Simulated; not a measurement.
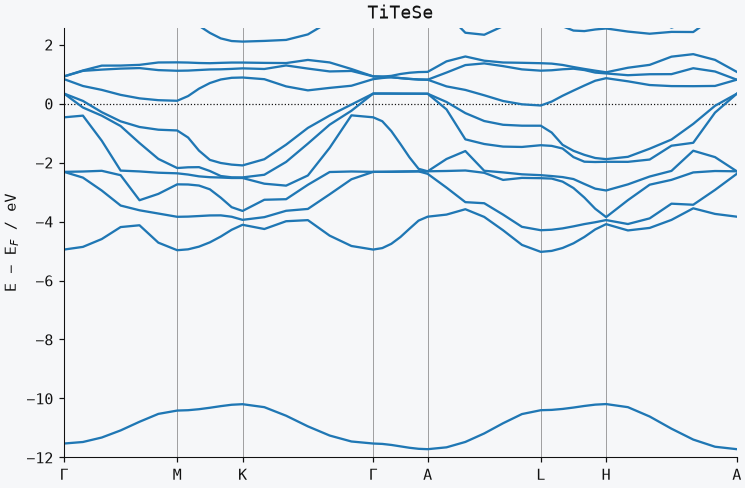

Band structure of TiTeSe, space group P3m1, 3 atoms in the cell (a = 3.685 Å, c = 6.635 Å (hexagonal axes)). Computed with an electronic-structure code: LDA, all-electron LAPW, no spin polarisation, no spin-orbit coupling, 8×8×4 k mesh, Fermi-Dirac smearing of 0.05 eV. Energies are counted from the Fermi level. The path runs straight from each named point to the next. The path has few k points, so lines between them are rough.

A metal: bands cross the Fermi level along this path. At Γ the nearest levels lie 0.47 eV below and 0.34 eV above the Fermi level.

Spin-orbit coupling is left out, which matters for Te and Se. The cell is at −5 GPa in this functional. The cell comes from a database of computed structures, and whether it is the stable form of this composition wasn't checked. Bands are joined in order of energy, so crossings between the computed points show as kinks or gaps.

The LDA band structure behind this (3 atoms in its input) took 24 s of wall time on 2 threads of Arm Neoverse V2, with a peak memory of 0.36 GiB. The host was shared, and the program was a development build.
